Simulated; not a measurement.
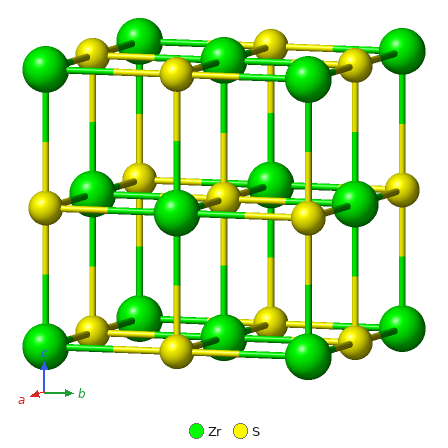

System: ZrS, space group Fm-3m (No. 225). The picture shows the conventional cell.

The given structure:
```xyz
2
Lattice="0.0000 2.6250 2.6250 2.6250 0.0000 2.6250 2.6250 2.6250 0.0000" Properties=species:S:1:pos:R:3 pbc="T T T"
Zr    0.0000    0.0000    0.0000
S     2.6250    2.6250    2.6250
```

Calculation: volume and cell lengths of one structure relaxed by several density functionals; plane waves with PAW datasets, Γ-centred k mesh. All runs: no spin polarisation.

```json
{"setting": "occupations", "value": "Gaussian"}
{"setting": "smearing width", "value": "0.1 eV"}
```

The space group named is that of the starting cell.

What does the calculation give for the volume by functional? The cases: PBE; PBEsol; PBE+D3(BJ).

PBEsol gives 17.234 Å³/atom, PBE+D3(BJ) 17.251 Å³/atom and PBE 17.867 Å³/atom.

| functional | volume (Å³/atom) |
| --- | --- |
| PBE | 17.867 |
| PBEsol | 17.234 |
| PBE+D3(BJ) | 17.251 |

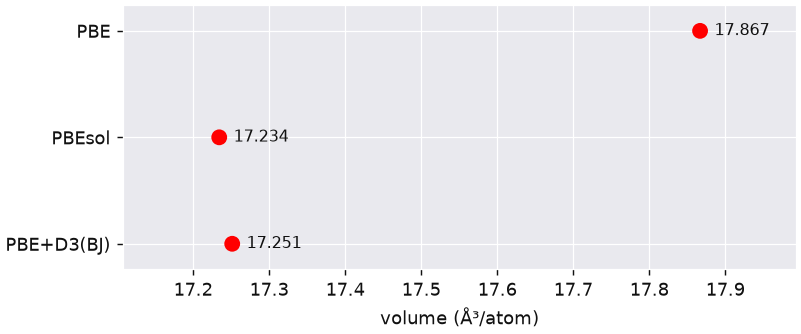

Wall-clock times with 2 atoms in the input, where recorded: PBE cell relaxation, 16 s; PBE+D3(BJ) cell relaxation, 18 s; PBEsol cell relaxation, 18 s. They ran on one thread of Arm Neoverse V1. Each time covers all that its run computed. The hosts were shared, and the program was a development build.
